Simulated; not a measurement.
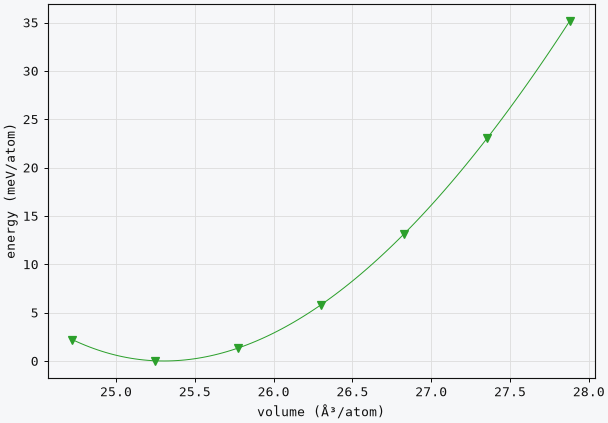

Plotted: energy against volume for MgSe, space group P6_3mc (No. 186).

The given structure:
```yaml
crystal:
  lattice:
    - [4.22147, 0.00000, 0.00000]
    - [-2.11073, 3.65590, 0.00000]
    - [0.00000, 0.00000, 6.81672]
  atoms:
    - { symbol: Se, position: [0.33333, 0.66667, 0.37669] }
    - { symbol: Se, position: [0.66667, 0.33333, 0.87669] }
    - { symbol: Mg, position: [0.33333, 0.66667, 0.99831] }
    - { symbol: Mg, position: [0.66667, 0.33333, 0.49831] }
```

How it was computed, with an electronic-structure code: plane-wave DFT, no spin polarisation; energies at scaled volumes of the given cell, shape and fractions fixed, counted from the fit's minimum, third-order Birch-Murnaghan fit. Level: LDA.

- k mesh: 7×7×4
- occupations: Fermi–Dirac
- smearing width: 0.05 eV
- potentials: built-in PAW
- wave cutoff: 420 eV
- density cutoff: 1680 eV

This calculation gives: equilibrium volume 25.30 Å³/atom and bulk modulus 50.8 GPa.

Now the level changes from LDA to r2SCAN. The second calculation uses wave cutoff 500.0 eV. How do these quantities change?

The equilibrium volume rises from 25.30 to 26.30 Å³/atom (+4.0 %) and the bulk modulus falls from 50.8 to 49.6 GPa (−2.4 %).

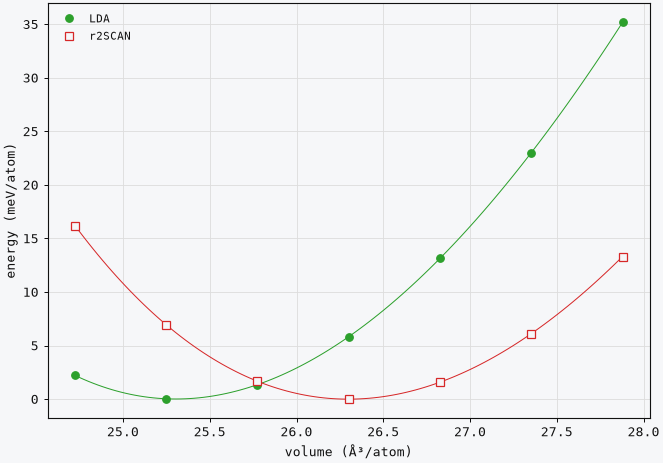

The two results together.

For both, limits of the calculation: the atomic fractions, and in a volume scan the shape, are frozen while scaling, which makes layered, chain and framework solids too stiff.

V0 and the bulk modulus come from third-order Birch–Murnaghan fits.

Wall time of the runs with 4 atoms in the input: LDA single point (7 runs), 3.8 to 5.9 s each; r2SCAN single point (7 runs), 8.8 to 14 s each; LDA equation of state, 32 s; r2SCAN equation of state, 77 s. They ran on one thread of Intel Xeon at 2.3 GHz. The times give a sense of scale, and aren't a controlled comparison. The hosts were shared, so the times are rough. The program was a development build.
